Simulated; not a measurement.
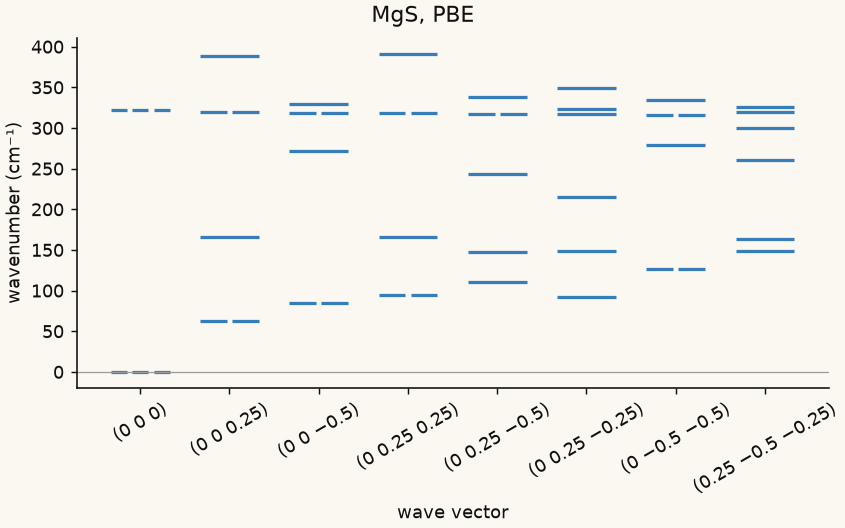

Calculation: harmonic phonon frequencies at the irreducible points of a q mesh with atoms at rest in the given cell, q in fractions of the reciprocal cell vectors, no long-range term at q = 0, imaginary frequencies are negative, the first points where there are many; plane waves with PAW datasets. Level: PBE, no spin polarisation.

- wave cutoff: 420 eV
- k mesh: 8×8×8
- occupations: fixed
- pressure: 0 GPa
- phonon method: linear response
- q mesh: 4×4×4

Structure:
```xyz
2
Lattice="0.0000 2.8486 2.8486 2.8486 0.0000 2.8486 2.8486 2.8486 0.0000" Properties=species:S:1:pos:R:3 pbc="T T T"
Mg    0.0000    0.0000    0.0000
S     1.4243    1.4243    1.4243
```

Caption: Phonon frequencies at several wave vectors (in fractions of the reciprocal vectors of the given cell) for MgS, space group F-43m (No. 216). Imaginary frequencies are drawn as negative.

No frequency is imaginary, so the structure is stable to these displacements at the wave vectors computed. The highest mode among the wave vectors computed lies at 391.3 cm⁻¹, at (0 0.25 0.25) (at the zone centre itself the field of polar modes is left out).

Run time: the PBE phonon run behind this took 2 min (wall time) on one thread of Intel Xeon 6975P-C (Granite Rapids), with a peak memory of 0.93 GiB. Command: `dft run input.yaml --threads 1 --pin off --max-ram 2560MiB --backend cpu --events-out ev --progress --plain --runs-dir out`. The host was shared, so the time is rough. The program was a development build.
